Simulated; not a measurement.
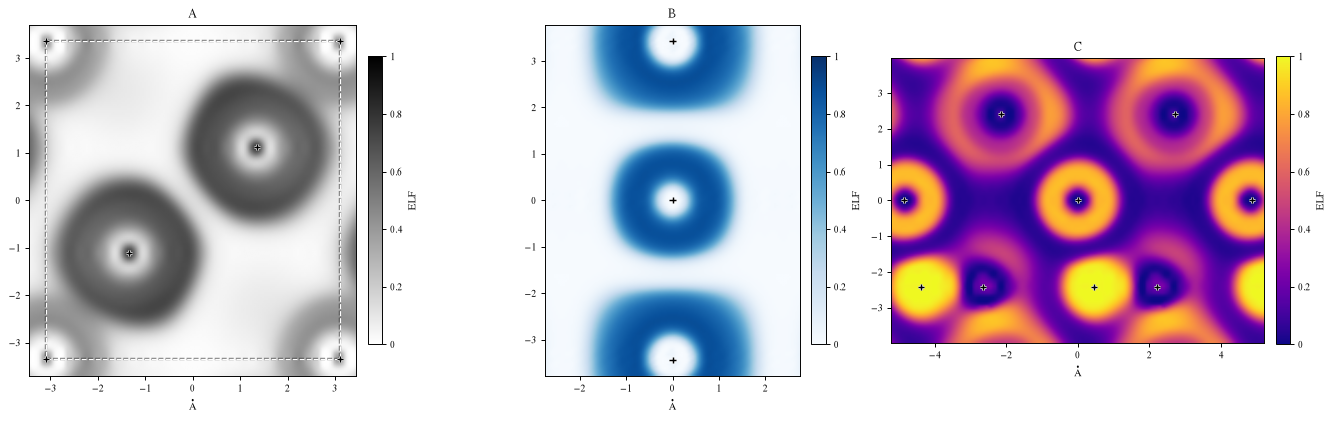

The electron localisation function of 3 systems, each on a plane through atoms (crosses mark nuclei in the plane).

Computed with DFT, PBEsol, PAW with the program's default frozen-core files, scalar-relativistic; relaxation of cell and atoms.

System 1: RbBr, the (100) plane of the conventional cell. Space group I4/mmm; changed on purpose from its base cell (in-plane strain -0.01, out-of-plane length and atoms relaxed by PAW).

System 2: SrAlGeH, the (110) plane of the conventional cell. Space group P3m1; a structure from a database of computed crystals, not necessarily the ambient phase; changed on purpose from its base cell (in-plane strain -0.01, out-of-plane length and atoms relaxed by PAW).

```cif
data_structure
_symmetry_space_group_name_H-M 'P 1'
_symmetry_Int_Tables_number 1
_cell_length_a 4.1884
_cell_length_b 4.1884
_cell_length_c 4.8626
_cell_angle_alpha 90.000
_cell_angle_beta 90.000
_cell_angle_gamma 120.000
_cell_volume 73.88
loop_
_atom_site_label
_atom_site_type_symbol
_atom_site_fract_x
_atom_site_fract_y
_atom_site_fract_z
_atom_site_occupancy
Sr1 Sr 0.33333 0.66667 0.00497 1
Al1 Al 0.00000 0.00000 0.46102 1
Ge1 Ge 0.66667 0.33333 0.56288 1
H1 H 0.00000 0.00000 0.10033 1
```

System 3: GeI$_{2}$, the (110) plane of the conventional cell. Space group P-3m1; computed pressure about 10 GPa in this cell.

```
Ge I
1.0
     3.87067    0.00000    0.00000
    -1.93533    3.35209    0.00000
     0.00000    0.00000    6.20111
Ge I
1 2
Cartesian
  0.0000 0.0000 0.0000
  0.0000 2.2347 1.7542
  1.9354 1.1174 4.4469
```

> Which map belongs to which system?

Panel A is system 3, GeI$_{2}$: the plane holds Ge and I. Ge–I (2.84 Å): the ELF is about 0.55 at the midpoint and 0.40 at its lowest between the atoms. Panel B is system 1, RbBr: the plane holds Rb and Br. Panel C is system 2, SrAlGeH: the plane holds Sr, Al, Ge and H. Al–H (1.75 Å): the ELF climbs to about 1 towards the hydrogen.

Run times: 3 timed runs behind this (PBEsol relaxation; inputs of 2 to 4 atoms) took 3.4 to 12 s of wall time each, on one thread of Intel Xeon 6975P-C (Granite Rapids). Launch command: `dft run input.yaml --threads 1 --pin off --max-ram 3072MiB --backend cpu --events-out ev --progress --plain --runs-dir out`. The hosts were shared, so the times are rough. The program was a development build.
